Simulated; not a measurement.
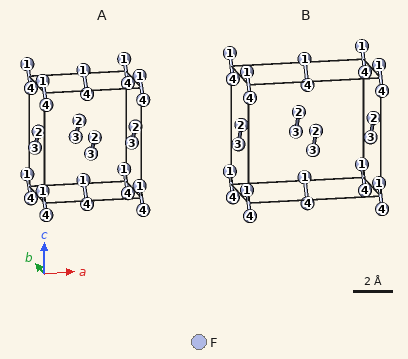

Two geometries of crystalline F (built on the database_64 type) (coarse preliminary run), drawn at one scale. One is the start of a relaxation, the other its converged end. A ball-and-stick model of the conventional cell (2 times the calculation's cell), seen slightly off an axis. Lengths and directions refer to the drawn axes.

Theory: DFT r2SCAN, scalar-relativistic, plane waves, PAW. (plane-wave cutoff 500 eV; k-point mesh 6 × 6 × 4; occupations gaussian; smearing width 0.1 eV; no spin polarisation; cell and atoms relaxed; force threshold 0.04 eV/Å; at most 70 steps)

Q: Which of the two is the end point?

A: Structure A is the relaxed one. Case: structure listed in a database for this formula (Cmce, No. 64). After 11 accepted moves (13 points after the start) the energy has fallen by 30.2 meV per atom. Largest force component: 0.83 eV/Å at the start, 0.014 eV/Å at the end. Pressure: −1.85 GPa at the start and 0.02 GPa at the end. The line search rejected the trial step at point 9 of the run, counted from 0. At 1 point the geometry stayed and the basis and grid were re-selected for the new cell (energy shift of 7.2 meV per atom at most each time). The largest moves relative to the cell, 0.12 Å, are those of F1, F2, F3 and F4. F3 goes roughly along +b. Cell: a 7.080 → 5.194 Å (−26.6 %), b 4.184 → 3.753 Å (−10.3 %), c 6.376 → 5.937 Å (−6.9 %). Volume −38.7 %. Some distances before and after: F1–F4 1.426 → 1.400 Å. The space group stays Cmce (No. 64). The run took about 100 core-seconds on a shared host.
